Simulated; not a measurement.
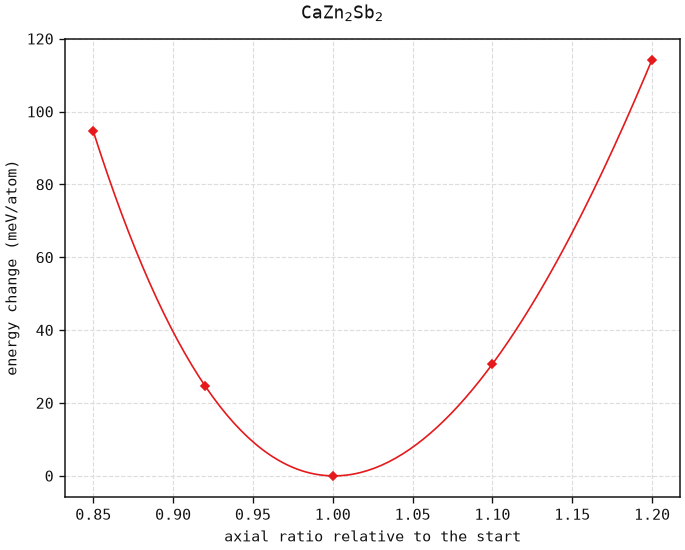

Plotted: energy change against relative axial ratio for CaZn₂Sb₂, space group P-3m1 (No. 164).

Starting cell:
```yaml
crystal:
  lattice:
    - [4.49107, 0.00000, 0.00000]
    - [-2.24554, 3.88938, 0.00000]
    - [0.00000, 0.00000, 7.47441]
  atoms:
    - { symbol: Ca, position: [0.00000, 0.00000, 0.00000] }
    - { symbol: Zn, position: [0.33333, 0.66667, 0.63321] }
    - { symbol: Zn, position: [0.66667, 0.33333, 0.36679] }
    - { symbol: Sb, position: [0.33333, 0.66667, 0.25708] }
    - { symbol: Sb, position: [0.66667, 0.33333, 0.74292] }
```

How it was computed, with an electronic-structure code: deformation of a crystal at fixed volume, lengths along the axis scaled against those across it, fractional coordinates fixed, by plane-wave density functional theory with PAW datasets, free energies less that of the undisturbed cell; scalar-relativistic. Level: PBE, no spin polarisation.

wave cutoff 420 eV; k mesh 15×15×8; occupations Gaussian; smearing width 0.15 eV; k shift (0, 0, 0) (mesh steps); start relaxed; path axial; axis direction (0, 0, 1) (Cartesian unit vector).

Q: Where does the curve of the energy change have its lowest point?

A: The lowest computed point is at relative axial ratio 1.00 (0 meV/atom).

Limits of the calculation: odd k mesh can miss points on the zone edge; the atomic fractions, and in a volume scan the shape, are frozen while scaling, which makes layered, chain and framework solids too stiff.

The computed values:

```
axial ratio relative to the start  energy change (meV/atom)
                             0.85                        95
                             0.92                        25
                             1.00                         0
                             1.10                        31
                             1.20                       114
```

Run times: 5 of the runs behind this (PBE single point; inputs of 5 atoms) took 46 to 60 s of wall time each (median 47 s), on one thread (processor not recorded). The program was a development build.
